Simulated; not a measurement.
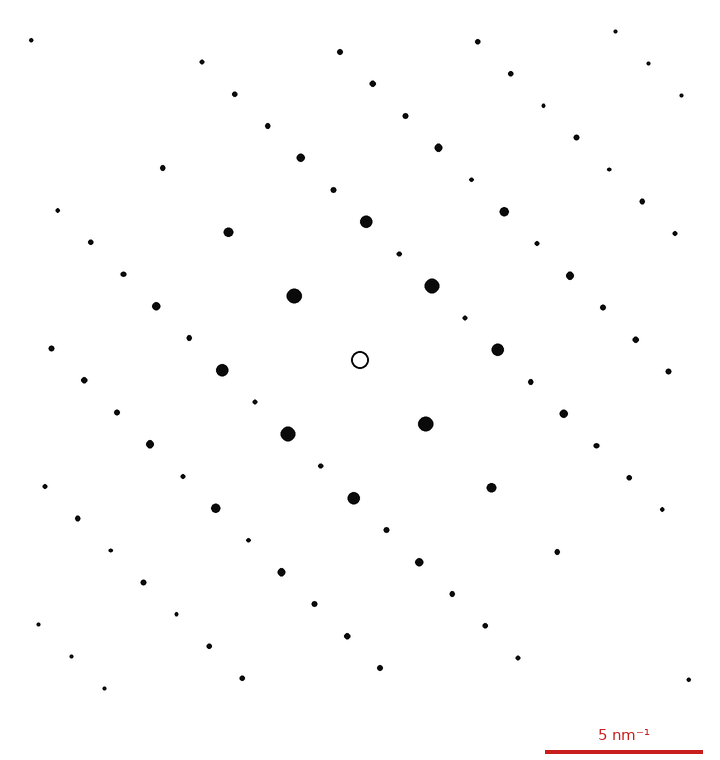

Simulated selected-area electron diffraction pattern (120 kV, kinematic approximation, thin crystal, B = 1 Å² for all atoms).

It belongs to H, space group Cmcm (No. 63), a = 3.57 Å, b = 5.73 Å, c = 6.84 Å. Structure: coordinates from a relaxation with DFT PBE, scalar-relativistic, plane waves, PAW.

```tsv
atom	site	symmetry	x	y	z
H	8f	m..	0.5000	0.9460	0.9690
```

Determine the zone axis from the geometry of the pattern.

The spots form a rectangular net whose two shortest vectors correspond to d = 6.84 Å and 3.03 Å, 90.0° apart. They index as 0 0 1 (itself extinct) and 1 -1 0, so the zone axis is [110] (or an equivalent direction of <110>).

Cost: the PBE cell relaxation behind this (4 atoms in its input) took 24 s (wall time) on one thread (processor not recorded). The program was a development build.
